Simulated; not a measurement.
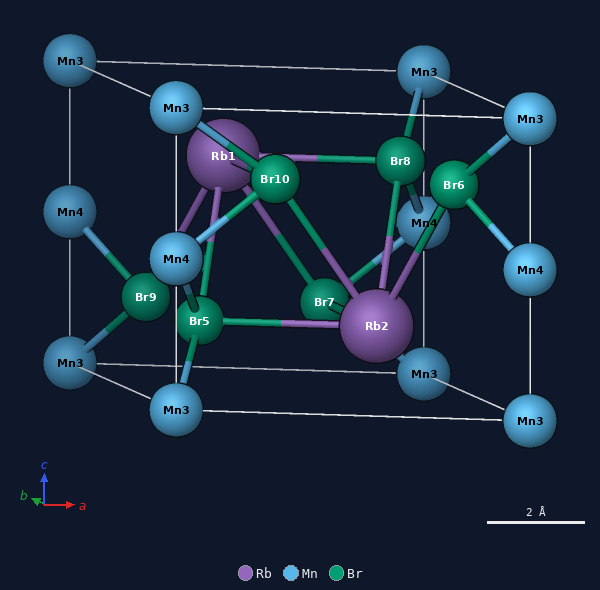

Fig. 1: The structure (ball-and-stick view of the cell of the calculation, seen slightly off an axis; atoms are numbered from 1 in the order of the input). An atom can appear more than once, as a periodic image.

# Single-point calculation of RbMnBr$_{3}$ (part 1 of 2)

The run: single-point calculation of RbMnBr$_{3}$ (P6₃/mmc, 10 atoms in the cell). Method and program: DFT PBEsol+U, scalar-relativistic, plane waves, PAW, Ueff = 5 eV on Mn atom 3 d; Ueff = 5 eV on Mn atom 4 d, spin-polarised.

The structure derives from an entry of the Crystallography Open Database. It belongs to a series of runs on one base structure; here: ferromagnetic start, free, natural orbitals of the symmetric run filled by rank. Figures and captions count atoms from 1; the log counts them from 0 in places.

### What the program printed
```
Rb: projections on atomic orbitals take those of the free atom [Ar 3d10] 4s2 4p6 5s1, of charge +0.00 (hamiltonian.pseudopotentials.projection_atoms); the dataset's partial waves leave at most 2.5e-6 of an orbital's norm unspanned inside its sphere
Mn: projections on atomic orbitals take those of the free atom [Ne] 3s2 3p6 3d5 4s2, of charge +0.00 (hamiltonian.pseudopotentials.projection_atoms); the dataset's partial waves leave at most 9.0e-7 of an orbital's norm unspanned inside its sphere
Br: projections on atomic orbitals take those of the free atom [Ar 3d10] 4s2 4p5, of charge +0.00 (hamiltonian.pseudopotentials.projection_atoms); the dataset's partial waves leave at most 2.8e-6 of an orbital's norm unspanned inside its sphere
Engine: dft, aarch64-unknown-linux-gnu
Pseudopotentials: kind: paw
Pseudopotential: Rb, paw, valence charge 9, recommended cutoff 420 eV (normal), Rb.paw
Pseudopotential: Mn, paw, valence charge 15, recommended cutoff 420 eV (normal), Mn.paw
Pseudopotential: Br, paw, valence charge 7, recommended cutoff 420 eV (normal), Br.paw
Functional definition: PBEsol
  exchange = pbesol_x
  correlation = pbesol_c
Crystal: 10 atoms, lattice volume = 314.302 Å³
Basis set: ecut = 420 eV, 6201 PW (Γ), exchange–correlation on 108×108×90 points (8 copies of the dense FFT grid, shifted against one another)
Bands: 60, of which v1, the nominal top of the filled ones, is band 45 counted from 1 (44 counted from 0)
Symmetry: 24 space group operations
Space group: P63/mmc (ITA 194), of the structure as read, at distance tolerance 6.8e-5 Å
Magnetic group: BNS 194.263 (UNI 1493), of the structure as read, at distance tolerance 6.8e-5 Å
k-points: 6 of 27
Non-local potential: Rb, projectors of the file, l = 0: 3, l = 1: 2, l = 2: 2
Non-local potential: Mn, projectors of the file, l = 0: 3, l = 1: 2, l = 2: 3, l = 3: 1
Non-local potential: Br, projectors of the file, l = 0: 2, l = 1: 2, l = 2: 2
PAW form: soft (Blöchl's): semilocal exchange-correlation on the pseudo side does not see the compensation charge
PAW frozen core: Rb, regenerated for the run's functional, and the local potential with it (the file was generated under x = pbe(κ = 0.804, μ = 0.2195149727645171), c = pbe(β = 0.06672455060314922))
PAW frozen core: Mn, regenerated for the run's functional, and the local potential with it (the file was generated under x = pbe(κ = 0.804, μ = 0.2195149727645171), c = pbe(β = 0.06672455060314922))
PAW frozen core: Br, regenerated for the run's functional, and the local potential with it (the file was generated under x = pbe(κ = 0.804, μ = 0.2195149727645171), c = pbe(β = 0.06672455060314922))
PAW one-centre angular grid: Rb, 110 points (default); XC on 64 Gauss nodes
PAW one-centre angular grid: Mn, 590 points (default); XC on 64 Gauss nodes
PAW one-centre angular grid: Br, 110 points (default); XC on 64 Gauss nodes
Initial density: superposition of atomic densities (chi_scale 0.1, normalization cell, long waves kept (reshape's long-wave potential 0.00 eV rms))
Starting moments: Σ|m| = 10 μB on 2 of 10 sites
Initial wavefunctions: pseudopotential atomic-orbital guess
Functional: x = pbesol(κ = 0.804, μ = 0.12345679012345678), c = pbesol(β = 0.046)
SCF iter   1: F=—  HF=-30605.986953 eV  |F-HF|=—  |Δ(HF+E_count)|=         —  Δρ=6.89e-2 (↑3.28e-2 ↓6.89e-2)  dr2=4.50e1  dr2_m=1.05e0  M=9.428 μB ∫|m|=9.433 μB  β_m=0.30  ethr=3.10e-3  ⟨swp⟩=10.7  Hψ=3541  notcnv=0  defer=1
preconditioner: auto → Resta (q_TF=auto, 2.215 Å⁻¹)  ε∞=3.8  [insulator: Δε(μ)=0.068 eV  Ē_g=10.509 eV  σ=0.050 eV  W_gap=0.62  n_scr=70 (ndim 8)  ℏωp=17.5 eV  f_vac=0.004  D(μ)=2.60/eV (n_scr^D=8)  ε∞_Penn≈3.8]
spin=Collinear: Resta preconditioning applied to the charge; magnetization (m = ρ↑ − ρ↓) channel mixes plain (no charge-response kernel on spin).
SCF iter   2: F=—  HF=-30600.184737 eV  |F-HF|=—  |Δ(HF+E_count)|=    5.80e0  Δρ=1.12e-2 (↑1.12e-2 ↓1.02e-2)  dr2=1.47e0  dr2_m=1.34e-1  M=10.000 μB ∫|m|=10.001 μB  β_m=1.00  ethr=3.10e-3  ⟨swp⟩=4.2  Hψ=1807  notcnv=0  defer=69
SCF iter   3: F=—  HF=-30600.246366 eV  |F-HF|=—  |Δ(HF+E_count)|=   6.16e-2  Δρ=6.02e-3 (↑6.02e-3 ↓5.31e-3)  dr2=7.57e-1  dr2_m=3.86e-3  M=10.000 μB ∫|m|=10.011 μB  β_m=1.00  ethr=1.64e-3  ⟨swp⟩=2.8  Hψ=1001  notcnv=0  defer=71
SCF iter   4: F=—  HF=-30600.011763 eV  |F-HF|=—  |Δ(HF+E_count)|=   2.35e-1  Δρ=2.90e-3 (↑2.90e-3 ↓2.33e-3)  dr2=8.38e-2  dr2_m=1.82e-3  M=10.000 μB ∫|m|=10.017 μB  β_m=0.30  ethr=8.41e-4  ⟨swp⟩=3.6  Hψ=1375  notcnv=0  defer=71
Mixer restart at iter 4: flushing history
spin-set hold released at iteration 4 (site moments contracting): the magnetisation degrees of freedom join the quasi-Newton model from the next iteration; the mixer history was flushed
SCF iter   5: F=—  HF=-30600.030297 eV  |F-HF|=—  |Δ(HF+E_count)|=   1.85e-2  Δρ=1.77e-3 (↑1.74e-3 ↓1.77e-3)  dr2=4.94e-2  dr2_m=1.48e-4  M=10.000 μB ∫|m|=10.018 μB  β_m=0.62  ethr=9.31e-5  ⟨swp⟩=2.4  Hψ=941  notcnv=0  defer=71
SCF iter   6: F=—  HF=-30600.056515 eV  |F-HF|=—  |Δ(HF+E_count)|=   2.62e-2  Δρ=9.62e-4 (↑9.62e-4 ↓5.77e-4)  dr2=8.40e-3  dr2_m=1.87e-4  M=10.000 μB ∫|m|=10.019 μB  β_m=0.58  ethr=5.49e-5  ⟨swp⟩=2.9  Hψ=1020  notcnv=0  defer=71
SCF iter   7: F=—  HF=-30600.055018 eV  |F-HF|=—  |Δ(HF+E_count)|=   1.50e-3  Δρ=2.39e-4 (↑2.39e-4 ↓2.33e-4)  dr2=1.53e-3  dr2_m=1.06e-5  M=10.000 μB ∫|m|=10.019 μB  β_m=0.79  ethr=9.33e-6  ⟨swp⟩=2.0  Hψ=1342  notcnv=0  defer=71
SCF iter   8: F=—  HF=-30600.055339 eV  |F-HF|=—  |Δ(HF+E_count)|=   3.21e-4  Δρ=5.02e-5 (↑5.02e-5 ↓4.38e-5)  dr2=5.03e-5  dr2_m=3.16e-7  M=10.000 μB ∫|m|=10.019 μB  β_m=0.87  ethr=1.70e-6  ⟨swp⟩=2.0  Hψ=963  notcnv=0  defer=71
SCF iter   9: F=—  HF=-30600.055276 eV  |F-HF|=—  |Δ(HF+E_count)|=   6.34e-5  Δρ=9.40e-6 (↑9.10e-6 ↓9.40e-6)  dr2=1.09e-6  dr2_m=3.05e-8  M=10.000 μB ∫|m|=10.019 μB  β_m=0.93  ethr=5.59e-8  ⟨swp⟩=2.0  Hψ=1020  notcnv=0  defer=71
SCF iter  10: F=—  HF=-30600.055278 eV  |F-HF|=—  |Δ(HF+E_count)|=   2.20e-6  Δρ=2.67e-6 (↑2.54e-6 ↓2.67e-6)  dr2=1.37e-7  dr2_m=4.33e-10  M=10.000 μB ∫|m|=10.019 μB  β_m=0.97  ethr=1.21e-9  ⟨swp⟩=2.2  Hψ=1077  notcnv=0  defer=71
SCF iter  11: F=—  HF=-30600.055278 eV  |F-HF|=—  |Δ(HF+E_count)|=   2.72e-7  Δρ=7.13e-7 (↑7.13e-7 ↓6.00e-7)  dr2=6.72e-9  dr2_m=7.06e-11  M=10.000 μB ∫|m|=10.019 μB  β_m=0.97  ethr=1.11e-10  ⟨swp⟩=20.8  Hψ=5991  notcnv=0
Mixer restart at iter 11: flushing history
SCF iter  12: F=—  HF=-30600.055297 eV  |F-HF|=—  |Δ(HF+E_count)|=         —  Δρ=2.55e-6 (↑2.42e-6 ↓2.55e-6)  dr2=1.01e-7  dr2_m=4.19e-10  M=10.000 μB ∫|m|=10.019 μB  β_m=0.97  ethr=7.47e-12  ⟨swp⟩=2.1  Hψ=1123  notcnv=0
SCF iter  13: F=—  HF=-30600.121714 eV  |F-HF|=—  |Δ(HF+E_count)|=   6.64e-2  Δρ=6.46e-4 (↑3.69e-5 ↓6.46e-4)  dr2=2.70e-3  dr2_m=2.73e-4  M=10.000 μB ∫|m|=10.016 μB  β_m=0.66  ethr=7.47e-12  ⟨swp⟩=6.4  Hψ=2532  notcnv=0
SCF iter  14: F=—  HF=-30600.121999 eV  |F-HF|=—  |Δ(HF+E_count)|=   2.84e-4  Δρ=4.29e-4 (↑4.29e-4 ↓1.37e-4)  dr2=2.27e-4  dr2_m=1.76e-4  M=10.000 μB ∫|m|=10.016 μB  β_m=0.82  ethr=7.47e-12  ⟨swp⟩=6.4  Hψ=3164  notcnv=0  defer=3
SCF iter  15: F=—  HF=-30600.122003 eV  |F-HF|=—  |Δ(HF+E_count)|=   4.51e-6  Δρ=1.04e-4 (↑8.70e-5 ↓1.04e-4)  dr2=1.07e-4  dr2_m=2.86e-6  M=10.000 μB ∫|m|=10.016 μB  β_m=0.78  ethr=7.47e-12  ⟨swp⟩=5.6  Hψ=2742  notcnv=0  defer=3
SCF iter  16: F=—  HF=-30600.121973 eV  |F-HF|=—  |Δ(HF+E_count)|=   3.00e-5  Δρ=3.58e-5 (↑1.20e-5 ↓3.58e-5)  dr2=1.29e-5  dr2_m=5.66e-7  M=10.000 μB ∫|m|=10.016 μB  β_m=0.86  ethr=7.47e-12  ⟨swp⟩=4.6  Hψ=2228  notcnv=0  defer=3
SCF iter  17: F=—  HF=-30600.121971 eV  |F-HF|=—  |Δ(HF+E_count)|=   2.63e-6  Δρ=7.64e-6 (↑3.90e-6 ↓7.64e-6)  dr2=5.52e-7  dr2_m=2.43e-8  M=10.000 μB ∫|m|=10.016 μB  β_m=0.90  ethr=7.47e-12  ⟨swp⟩=4.0  Hψ=1940  notcnv=0  defer=3
iter 18 met the thresholds in force, and the SCF goes on: an eigenvalue changes by 0.81 meV, over its tolerance of 0.50 meV (output.eigenvalues, Limitations)
SCF iter  18: F=-30600.121971 eV  HF=-30600.121971 eV  |F-HF|=2.47e-8  |Δ(HF+E_count)|=   1.04e-7  Δρ=1.44e-6 (↑1.36e-6 ↓1.44e-6)  dr2=3.25e-8  dr2_m=5.91e-10  M=10.000 μB ∫|m|=10.016 μB  β_m=0.95  ethr=7.47e-12  ⟨swp⟩=12.5  Hψ=5248  notcnv=0
SCF iter  19: F=-30600.121971 eV  HF=-30600.121971 eV  |F-HF|=3.64e-11  |Δ(HF+E_count)|=   5.78e-9  Δρ=1.40e-7 (↑1.32e-7 ↓1.40e-7)  dr2=5.18e-10  dr2_m=1.35e-12  M=10.000 μB ∫|m|=10.016 μB  ethr=7.47e-12  ⟨swp⟩=5.8  Hψ=4075  notcnv=0
SCF 1 converged in 19 iterations: F = -30600.121971 eV  dr2 = 5.18e-10
  greatest PAW one-centre occupation: 1.003 electrons in one spin orbital (limit 2), on the Mn atom at site 3 (counted from 0), in its partial waves of l = 1
SCF converged after 19 iterations
an eigenvalue changed by more than its tolerance at an iteration that met the thresholds in force, so the SCF went on 1 time: the last check found none over its tolerance
Magnetization: 10.0000 μB (50.0000 up, 40.0000 down)
Absolute magnetization: 10.0158 μB (∫|ρ↑−ρ↓|, with the PAW one-centre terms)
Spin contamination: 0.0179 ħ² per cell (⟨S²⟩ above its minimum at these occupations)
Per-site moments (μB) at R_I (Å): [(0.003336410117958567, 1.5592757913562236), (0.0033364101179587566, 1.5592757913562239), (4.54845839403121, 1.1059443730675127), (4.548458394031211, 1.1059443730675127), (0.034075268252479966, 1.105944373067513), (0.034075268252480126, 1.105944373067513), (0.03407526825247976, 1.1059443730675127), (0.0340752682524801, 1.105944373067513), (0.03407526825247996, 1.105944373067513), (0.03407526825247996, 1.1059443730675127)]
Free energy (F): -30600.121971 eV
Harris-Foulkes:  -30600.121971 eV  (|F-HF|=3.64e-11)
Internal energy: -30600.121971 eV  (E = F + TS)
E sigma→0 (E₀):  -30600.121971 eV
Fermi energy:    5.037631 eV
--- Per-component energies (eV) ---
  E_band       = -1069.709101
  E_kinetic    = 1780.397864
  E_local      = -9634.024673  (includes V_loc(G=0)·N_el)
  E_nonlocal   = 1283.373741
  E_hartree    = 3732.147748
  E_xc         = -2047.301798
  E_vxc        = -1177.391584  (∫ρ·V_xc dr)
  E_hubbard    = 1.219699  (on-site DFT+U / exact-exchange correction)
  E_vhub       = -23.769084  (the Hubbard potential's part of the band-sum identity)
  E_paw        = -20910.902289  (= ΣΔE_a)
  E_vpaw       = -762.590611  (= ΣTr[D̂ρ^β])
  E_aug_tail   = -0.000023  (compensation charges beyond the density's cutoff)
  E_ewald      = -4806.172503
  E_core_change = 1.140264  (= ΣΔE_core)
  E_smearing   = -0.000000  (= −TS)
  E_closure    = 0.000000  (closes the sum)
  Σ components = -30600.121971   (vs F -30600.121971, Δ=0.00e0)
--- Specified on-site occupations, and those of the state reported ---
  electrons in the specified blocks: 9.9000 specified, 10.4834 found
  site 2 (l=d) ↓: largest change of an orbital's occupation 0.0724; electrons 0.1000 specified, 0.2521 found; spectral distance 0.1026
  site 3 (l=d) ↓: largest change of an orbital's occupation 0.0724; electrons 0.1000 specified, 0.2521 found; spectral distance 0.1026
  site 2 (l=d) ↑: largest change of an orbital's occupation 0.0288; electrons 4.8500 specified, 4.9896 found; spectral distance 0.0624
  site 3 (l=d) ↑: largest change of an orbital's occupation 0.0288; electrons 4.8500 specified, 4.9896 found; spectral distance 0.0624
--- Forces (eV/Å), atoms counted from 1 ---
  atom   1  Rb     0.00000000     0.00000000     0.00000000
  atom   2  Rb    -0.00000000    -0.00000000     0.00000000
  atom   3  Mn     0.00000000     0.00000000     0.00000000
  atom   4  Mn    -0.00000000    -0.00000000     0.00000000
  atom   5  Br    -0.00000000     0.04752552     0.00000000
  atom   6  Br    -0.04115831     0.02376276     0.00000000
  atom   7  Br    -0.04115831    -0.02376276     0.00000000
  atom   8  Br     0.00000000    -0.04752552     0.00000000
  atom   9  Br     0.04115831    -0.02376276     0.00000000
  atom  10  Br     0.04115831     0.02376276     0.00000000
  max |Σ_I F_I| component: 1.39e-17 eV/Å
--- Stress (GPa, compression-positive) ---
       -0.264052       0.000000       0.000000
       -0.000000      -0.264052       0.000000
        0.000000       0.000000       0.940033
  P = ⅓ Tr σ = 0.1373 GPa (1.373 kbar)
--- Band table (eV; the first three rows and the last of 12) ---
```

Cost: the run behind this (10 atoms in its input) took 6.2 s of wall time on 8 threads of Arm Neoverse V2, with a peak memory of 1.1 GiB. The command was `dft run input.yaml --threads 8 --pin off --max-ram 12288MiB --backend cpu --events-out ev --progress --plain --runs-dir out`. The host was shared with other jobs. The program was a development build.
